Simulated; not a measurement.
## ZrFe2: a changed input and its effect

System: ZrFe2 (6 atoms in the cell).
Method of run 1: DFT PBE, scalar-relativistic, plane waves, PAW, spin-polarised.

The structure derives from an entry of the Crystallography Open Database. Text and figures count atoms from 1; the logs count them from 0 in places.

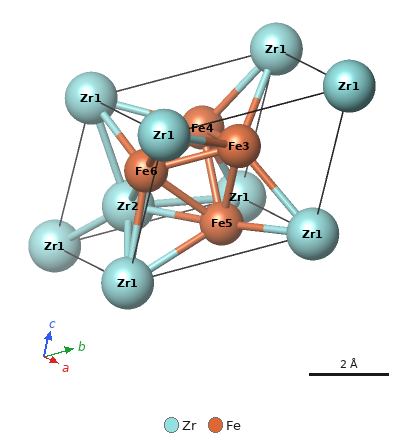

The structure (ball-and-stick view of the cell of the calculation, seen slightly off an axis; atoms are numbered from 1 in the order of the input). Near neighbours in the crystal (not all of them lie inside the picture): Zr has 12 Fe at 2.81 to 3.07 Å and 4 Zr at 3.07 Å; Fe has 6 Fe at 2.39 to 2.63 Å and 6 Zr at 2.81 to 3.07 Å.

The input, run 1:
```yaml
crystal:
  lattice:
    - [0.0, 3.5435, 3.5435]
    - [3.5435, 0.0, 3.5435]
    - [3.5435, 3.5435, 0.0]
  atoms:
    - { symbol: Zr, position: [0.0, 0.0, 0.0], spin: -0.44 }
    - { symbol: Zr, position: [0.25, 0.25, 0.25], spin: -0.44 }
    - { symbol: Fe, position: [0.625, 0.625, 0.625], spin: 1.94 }
    - { symbol: Fe, position: [0.125, 0.625, 0.625], spin: 1.94 }
    - { symbol: Fe, position: [0.6609277561, 0.6192634951, 0.1123992706], spin: 1.94 }
    - { symbol: Fe, position: [0.625, 0.125, 0.625], spin: 1.94 }
magnetization:
  spin_polarized: true
basis:
  ecutwfc: 500
  fft_grid_basis: typed
kpoints:
  mp_grid: { grid: [8, 8, 8] }
hamiltonian:
  xc: pbe
  pseudopotentials: { kind: paw }
scf:
  occupations: { method: gaussian, width: 0.05 }
output:
  forces: true
  stress: true
  eigenvalues: true
  bader: true
  write_density: true
  volumetric_format: npy
  populations: true
```

Command:
```bash
dft run input.yaml --threads 2 --pin off --max-ram 4096MiB --backend cpu --events-out ev --progress --plain --runs-dir out
```

Hardware: 2 threads of Arm Neoverse N1, 98 GiB of memory available, shared host.

Output, shortened to warnings, some set-up lines, iterations and results (run 1):
```
Basis set: ecut = 500 eV, 2229 PW (Γ), exchange–correlation on 80×80×80 points (8 copies of the dense FFT grid, shifted against one another)
Symmetry: 1 space group operations
k-points: 260 of 512 (time reversal used)
Initial density: superposition of atomic densities (chi_scale 0.1, normalization cell)
[...]
SCF iter   1: F=—  HF=-26292.183704 eV  |F-HF|=—  |Δ(HF+E_count)|=         —  Δρ=5.70e-2 (↑4.13e-2 ↓5.70e-2)  dr2=5.77e0  dr2_m=1.75e-1  M=6.481 μB ∫|m|=8.136 μB  β_m=0.30  …
SCF iter   2: F=—  HF=-26289.818745 eV  |F-HF|=—  |Δ(HF+E_count)|=    2.36e0  Δρ=2.94e-2 (↑1.76e-2 ↓2.94e-2)  dr2=1.90e0  dr2_m=2.53e-1  M=6.602 μB ∫|m|=8.621 μB  β_m=0.37  …
SCF iter   3: F=—  HF=-26290.346244 eV  |F-HF|=—  |Δ(HF+E_count)|=   5.27e-1  Δρ=1.86e-2 (↑1.86e-2 ↓1.71e-2)  dr2=1.65e0  dr2_m=1.31e-1  M=6.477 μB ∫|m|=8.745 μB  β_m=0.68  …
SCF iter   4: F=—  HF=-26291.323048 eV  |F-HF|=—  |Δ(HF+E_count)|=   9.77e-1  Δρ=1.34e-2 (↑1.34e-2 ↓4.99e-3)  dr2=5.93e-1  dr2_m=1.89e-2  M=6.172 μB ∫|m|=9.053 μB  β_m=0.79  …
SCF iter   5: F=—  HF=-26291.206077 eV  |F-HF|=—  |Δ(HF+E_count)|=   1.17e-1  Δρ=9.51e-3 (↑4.24e-3 ↓9.51e-3)  dr2=1.69e-1  dr2_m=7.69e-3  M=6.168 μB ∫|m|=9.286 μB  β_m=0.90  …
[... 6 lines ...]
SCF iter  12: F=—  HF=-26291.283805 eV  |F-HF|=—  |Δ(HF+E_count)|=   1.02e-6  Δρ=1.54e-5 (↑7.72e-6 ↓1.54e-5)  dr2=4.10e-7  dr2_m=3.67e-8  M=6.193 μB ∫|m|=9.443 μB  β_m=0.90  …
SCF iter  13: F=—  HF=-26291.283805 eV  |F-HF|=—  |Δ(HF+E_count)|=   4.30e-8  Δρ=5.18e-6 (↑5.18e-6 ↓3.85e-6)  dr2=4.78e-8  dr2_m=1.00e-9  M=6.193 μB ∫|m|=9.443 μB  β_m=0.93  …
SCF iter  14: F=—  HF=-26291.283805 eV  |F-HF|=—  |Δ(HF+E_count)|=   8.56e-9  Δρ=4.70e-6 (↑4.70e-6 ↓3.30e-6)  dr2=4.11e-8  dr2_m=8.15e-10  M=6.193 μB ∫|m|=9.443 μB  β_m=0.71  …
SCF iter  15: F=-26291.283805 eV  HF=-26291.283805 eV  |F-HF|=9.05e-9  |Δ(HF+E_count)|=   3.26e-9  Δρ=1.92e-6 (↑1.48e-6 ↓1.92e-6)  dr2=1.00e-8  dr2_m=1.37e-10  M=6.193 μB …
SCF 1 converged in 15 iterations: F = -26291.283805 eV  dr2 = 1.00e-8
SCF converged after 15 iterations
Magnetization: 6.1931 μB (47.0966 up, 40.9034 down)
Absolute magnetization: 9.4426 μB (∫|ρ↑−ρ↓|, with the PAW one-centre terms)
Spin contamination: 0.7819 ħ² per cell (⟨S²⟩ above its minimum at these occupations)
Per-site moments (μB) at R_I (Å): [(-0.4110429152360636, 1.1707337912329825), (-0.40165110683458316, 1.160217637640977), (1.9544445309152878, 1.0302630202807348), (1.915761970431611, 0.9840830027753228), (1.9138625597617116, 0.9840830027753228), (1.9530297322735237, 1.0283175947360392)]
Free energy (F): -26291.283805 eV
Harris-Foulkes:  -26291.283805 eV  (|F-HF|=9.05e-9)
Internal energy: -26291.280017 eV  (E = F + TS)
E sigma→0 (E₀):  -26291.281911 eV
Entropy (-TS):   -0.003788 eV (-0.631 meV/atom)
Fermi energy:    16.862621 eV
--- Per-component energies (eV) ---
  E_band       = -1088.322618
  E_kinetic    = 2069.633740
  E_local      = -11081.576519  (includes V_loc(G=0)·N_el)
  E_nonlocal   = 1027.469727
  E_hartree    = 4620.689070
  E_xc         = -796.622305
  E_vxc        = -991.322614  (∫ρ·V_xc dr)
  E_paw        = -11370.674014  (= ΣΔE_a)
  E_vpaw       = -1353.898179  (= ΣTr[D̂ρ^β])
  E_aug_tail   = 0.001027  (compensation charges beyond the density's cutoff)
  E_ewald      = -10760.200743
  E_smearing   = -0.003788  (= −TS)
  E_closure    = 0.000000  (closes the sum)
  Σ components = -26291.283805   (vs F -26291.283805, Δ=0.00e0)
--- Forces (eV/Å), atoms counted from 1 ---
  atom   1  Zr    -0.06316168     0.17191915     0.15121989
  atom   2  Zr    -0.06787156     0.21293212     0.12626801
  atom   3  Fe    -0.03848264     0.10052214     0.05713304
  atom   4  Fe    -0.41090459     0.04451624     0.44584822
  atom   5  Fe     0.61196383    -0.55429002    -0.93744654
  atom   6  Fe    -0.03154666     0.02439038     0.15697789
  max |Σ_I F_I| component: 1.00e-5 eV/Å
--- Stress (GPa, compression-positive) ---
       -3.289437       0.112879      -0.219980
        0.112880      -3.431066      -0.124679
       -0.219980      -0.124678      -3.370807
  P = ⅓ Tr σ = -3.3638 GPa (-33.638 kbar)
--- Löwdin populations: 6 sites ---
  site symbol       q [e]    m [muB]
     0     Zr     11.9852    -0.7271
     1     Zr     11.9826    -0.7235
     2     Fe     15.7552     1.9904
     3     Fe     15.7603     1.9647
     4     Fe     15.7600     1.9617
     5     Fe     15.7554     1.9893
  spilling = 0.011378 (of n_electrons = 88.000000)
--- Bader charges: 6 sites ---
  site symbol  charge [e]  shift [e]    m [muB]
     0     Zr      1.2342     0.0000    -0.5909
     1     Zr      1.2329     0.0000    -0.5894
     2     Fe     -0.6141     0.0000     1.8576
     3     Fe     -0.6165     0.0000     1.8312
     4     Fe     -0.6218     0.0000     1.8284
[...]
```

For run 2 the input was changed thus:
```diff
-    - { symbol: Zr, position: [0.0, 0.0, 0.0], spin: -0.44 }
-    - { symbol: Zr, position: [0.25, 0.25, 0.25], spin: -0.44 }
-    - { symbol: Fe, position: [0.625, 0.625, 0.625], spin: 1.94 }
-    - { symbol: Fe, position: [0.125, 0.625, 0.625], spin: 1.94 }
-    - { symbol: Fe, position: [0.6609277561, 0.6192634951, 0.1123992706], spin: 1.94 }
-    - { symbol: Fe, position: [0.625, 0.125, 0.625], spin: 1.94 }
+    - { symbol: Zr, position: [0.0, 0.0, 0.0] }
+    - { symbol: Zr, position: [0.25, 0.25, 0.25] }
+    - { symbol: Fe, position: [0.625, 0.625, 0.625], spin: 4.0 }
+    - { symbol: Fe, position: [0.125, 0.625, 0.625], spin: 4.0 }
+    - { symbol: Fe, position: [0.625, 0.625, 0.125], spin: 4.0 }
+    - { symbol: Fe, position: [0.625, 0.125, 0.625], spin: 4.0 }
+  elf: true
```

Predict how the results change.

With the same functional and potentials, run 2 lies 15.6 meV per atom lower. The pressure goes from −3.36 to −3.81 GPa. The largest force goes from 1.249 to 0.000 eV/Å. The SCF takes 14 iterations against 15. The irreducible k-points go from 260 to 29. On the same kind of shared host run 2 took about 0.1 times as long.

Output, shortened to warnings, some set-up lines, iterations and results (run 2):
```
Basis set: ecut = 500 eV, 2229 PW (Γ), exchange–correlation on 80×80×80 points (8 copies of the dense FFT grid, shifted against one another)
Symmetry: 48 space group operations
k-points: 29 of 512
Initial density: superposition of atomic densities (chi_scale 0.1, normalization cell)
[...]
SCF iter   1: F=—  HF=-26294.514163 eV  |F-HF|=—  |Δ(HF+E_count)|=         —  Δρ=1.86e-1 (↑1.86e-1 ↓1.02e-1)  dr2=6.32e0  dr2_m=1.63e1  M=7.238 μB ∫|m|=8.923 μB  β_m=0.30  …
SCF iter   2: F=—  HF=-26290.822012 eV  |F-HF|=—  |Δ(HF+E_count)|=    3.69e0  Δρ=1.02e-1 (↑1.02e-1 ↓9.07e-2)  dr2=2.04e0  dr2_m=7.38e0  M=7.067 μB ∫|m|=9.140 μB  β_m=0.53  …
SCF iter   3: F=—  HF=-26291.761987 eV  |F-HF|=—  |Δ(HF+E_count)|=   9.40e-1  Δρ=4.57e-2 (↑4.57e-2 ↓2.31e-2)  dr2=7.74e-1  dr2_m=8.57e-1  M=6.486 μB ∫|m|=9.020 μB  β_m=0.57  …
SCF iter   4: F=—  HF=-26291.445394 eV  |F-HF|=—  |Δ(HF+E_count)|=   3.17e-1  Δρ=1.04e-2 (↑1.04e-2 ↓8.37e-3)  dr2=5.45e-1  dr2_m=4.30e-3  M=6.171 μB ∫|m|=9.169 μB  β_m=0.67  …
SCF iter   5: F=—  HF=-26291.341812 eV  |F-HF|=—  |Δ(HF+E_count)|=   1.04e-1  Δρ=8.03e-3 (↑2.42e-3 ↓8.03e-3)  dr2=6.85e-2  dr2_m=8.85e-3  M=6.172 μB ∫|m|=9.302 μB  β_m=0.83  …
[... 5 lines ...]
SCF iter  11: F=—  HF=-26291.377149 eV  |F-HF|=—  |Δ(HF+E_count)|=   4.42e-5  Δρ=1.35e-4 (↑1.35e-4 ↓3.34e-5)  dr2=2.16e-5  dr2_m=2.23e-6  M=6.184 μB ∫|m|=9.457 μB  β_m=0.89  …
SCF iter  12: F=—  HF=-26291.377144 eV  |F-HF|=—  |Δ(HF+E_count)|=   5.07e-6  Δρ=1.99e-5 (↑1.99e-5 ↓5.06e-6)  dr2=4.72e-7  dr2_m=4.84e-8  M=6.184 μB ∫|m|=9.458 μB  β_m=0.95  …
SCF iter  13: F=—  HF=-26291.377144 eV  |F-HF|=—  |Δ(HF+E_count)|=   8.81e-8  Δρ=1.45e-6 (↑6.16e-7 ↓1.45e-6)  dr2=4.53e-9  dr2_m=4.11e-10  M=6.184 μB ∫|m|=9.458 μB  β_m=0.97  …
SCF iter  14: F=-26291.377144 eV  HF=-26291.377144 eV  |F-HF|=3.64e-11  |Δ(HF+E_count)|=  4.87e-10  Δρ=1.78e-7 (↑1.78e-7 ↓1.48e-7)  dr2=5.23e-11  dr2_m=3.95e-12  M=6.184 μB …
SCF 1 converged in 14 iterations: F = -26291.377144 eV  dr2 = 5.23e-11
SCF converged after 14 iterations
Magnetization: 6.1840 μB (47.0920 up, 40.9080 down)
Absolute magnetization: 9.4585 μB (∫|ρ↑−ρ↓|, with the PAW one-centre terms)
Spin contamination: 0.7849 ħ² per cell (⟨S²⟩ above its minimum at these occupations)
Per-site moments (μB) at R_I (Å): [(-0.44293135407227846, 1.2119724317893867), (-0.4429313540722777, 1.211972431789387), (1.9426786536491705, 1.033573562642994), (1.9426786536491694, 1.033573562642994), (1.9426786536491694, 1.033573562642994), (1.942678653649168, 1.033573562642994)]
Free energy (F): -26291.377144 eV
Harris-Foulkes:  -26291.377144 eV  (|F-HF|=3.64e-11)
Internal energy: -26291.373141 eV  (E = F + TS)
E sigma→0 (E₀):  -26291.375142 eV
Entropy (-TS):   -0.004003 eV (-0.667 meV/atom)
Fermi energy:    16.861401 eV
--- Per-component energies (eV) ---
  E_band       = -1088.413531
  E_kinetic    = 2069.089003
  E_local      = -11069.067425  (includes V_loc(G=0)·N_el)
  E_nonlocal   = 1027.250955
  E_hartree    = 4614.549076
  E_xc         = -796.550081
  E_vxc        = -991.222771  (∫ρ·V_xc dr)
  E_paw        = -11370.475865  (= ΣΔE_a)
  E_vpaw       = -1353.562652  (= ΣTr[D̂ρ^β])
  E_aug_tail   = 0.001002  (compensation charges beyond the density's cutoff)
  E_ewald      = -10766.169806
  E_smearing   = -0.004003  (= −TS)
  E_closure    = -0.000000  (closes the sum)
  Σ components = -26291.377144   (vs F -26291.377144, Δ=0.00e0)
--- Forces (eV/Å), atoms counted from 1 ---
  atom   1  Zr     0.00000000     0.00000000     0.00000000
  atom   2  Zr     0.00000000     0.00000000    -0.00000000
  atom   3  Fe     0.00000000    -0.00000000     0.00000000
  atom   4  Fe     0.00000000    -0.00000000    -0.00000000
  atom   5  Fe     0.00000000    -0.00000000     0.00000000
  atom   6  Fe     0.00000000    -0.00000000    -0.00000000
  max |Σ_I F_I| component: 1.16e-17 eV/Å
--- Stress (GPa, compression-positive) ---
       -3.811568      -0.000000      -0.000000
        0.000000      -3.811568      -0.000000
       -0.000000      -0.000000      -3.811568
  P = ⅓ Tr σ = -3.8116 GPa (-38.116 kbar)
--- Löwdin populations: 6 sites ---
  site symbol       q [e]    m [muB]
     0     Zr     11.9820    -0.7291
     1     Zr     11.9820    -0.7291
     2     Fe     15.7573     1.9770
     3     Fe     15.7573     1.9770
     4     Fe     15.7573     1.9770
     5     Fe     15.7573     1.9770
  spilling = 0.011439 (of n_electrons = 88.000000)
--- Bader charges: 6 sites ---
  site symbol  charge [e]  shift [e]    m [muB]
     0     Zr      1.2378     0.0000    -0.5935
     1     Zr      1.2378     0.0000    -0.5935
     2     Fe     -0.6189     0.0000     1.8427
     3     Fe     -0.6189     0.0000     1.8427
     4     Fe     -0.6189     0.0000     1.8427
[...]
```

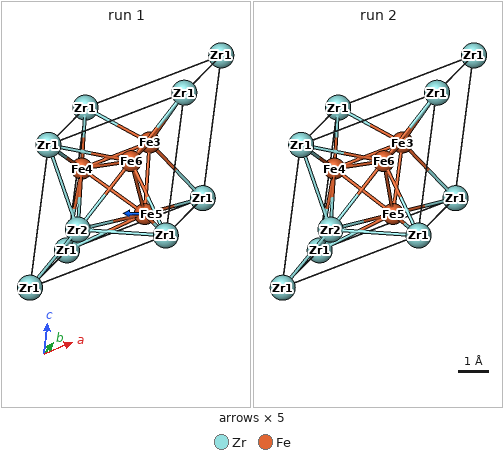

The two input geometries at one scale (ball-and-stick view of the cell of the calculation, seen slightly off an axis). The blue arrows on the first give the shifts of the atoms relative to the cell, magnified 5 times. The largest move is that of Fe5, 0.15 Å. Zr stays in place. The cell stays as it was. Among the contacts that change: Zr1–Fe5 3.066 → 2.938 Å, Zr2–Fe5 2.813 → 2.938 Å, Fe4–Fe5 2.629 → 2.506 Å, Fe5–Fe6 2.527 → 2.506 Å.

The two runs side by side:

| quantity | run 1 | run 2 |
| --- | --- | --- |
| outcome | converged | converged |
| free energy per atom (eV) | −4381.8806 | −4381.8962 |
| energy per atom, smearing taken to zero (eV) | −4381.8803 | −4381.8959 |
| gap on the mesh (eV) | 0.00 | 0.00 |
| net moment of the cell (μB) | 6.19 | 6.18 |
| absolute moment of the cell (μB) | 9.44 | 9.46 |
| pressure (GPa) | −3.36 | −3.81 |
| largest force (eV/Å) | 1.249 | 0.000 |
| SCF iterations | 15 | 14 |
| irreducible k-points | 260 | 29 |
| plane waves at Γ | 2229 | 2229 |
| wall time (shared host) | 11 min | 65 s |
